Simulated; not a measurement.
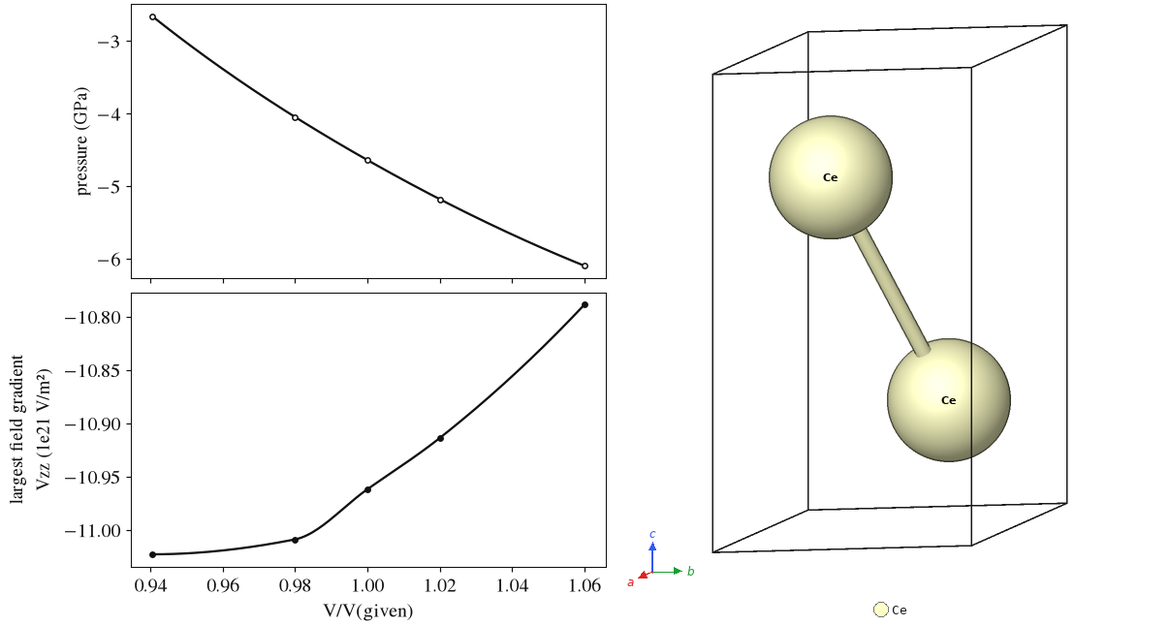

Plotted: pressure and largest field gradient Vzz against V/V(given) for Ce, space group P6_3/mmc (No. 194). The conventional cell is drawn beside the plot.

Structure:
```
CELL_PARAMETERS angstrom
3.16351 0.00000 0.00000
-1.58175 2.73968 0.00000
0.00000 0.00000 5.86615
ATOMIC_POSITIONS crystal
Ce 0.33333 0.66667 0.25000
Ce 0.66667 0.33333 0.75000
```

Calculation: periodic Kohn-Sham DFT of a crystal at fixed atoms, scaled to the stated factor times the given cell; pressure positive in compression. Level: LDA.

method frozen-core PAW; relativity scalar; k mesh 15×15×7; occupations Fermi–Dirac; smearing width 0.05 eV; wave cutoff 420 eV; PAW set soft_2.

V(given) is 25.42 Å³/atom.

What does the pressure do across the range?

It falls from −2.663 GPa at V/V(given) 0.941 to −6.095 GPa at 1.060.

How does the largest field gradient Vzz vary with V/V(given)?

It rises from −11.023 1e21 V/m² at V/V(given) 0.941 to −10.789 1e21 V/m² at 1.060.

Keep in mind: PAW files made with PBE; field gradient without spin-orbit coupling on heavy atoms; no gap: field gradients move with the k mesh; no spin-orbit coupling on heavy atoms; open f shell, the state may not be the lowest; the volumes run don't bracket the minimum of the energy, so any equilibrium value is extrapolated; the atomic fractions, and in a volume scan the shape, are frozen while scaling, which makes layered, chain and framework solids too stiff.

The computed values:

```tsv
V/V(given)	pressure (GPa)	largest field gradient Vzz (1e21 V/m²)
0.941	-2.663	-11.023
0.980	-4.049	-11.009
1.000	-4.641	-10.962
1.020	-5.179	-10.914
1.060	-6.095	-10.789
```

Run times: 5 timed runs behind this (inputs of 2 atoms) took 4.8 to 13 s of wall time each (median 5.5 s), on one thread (processor not recorded). Launch command: `dft run input.yaml --threads 1 --pin off --max-ram 3072MiB --backend cpu --events-out ev --progress --plain --runs-dir out`. The program was a development build.
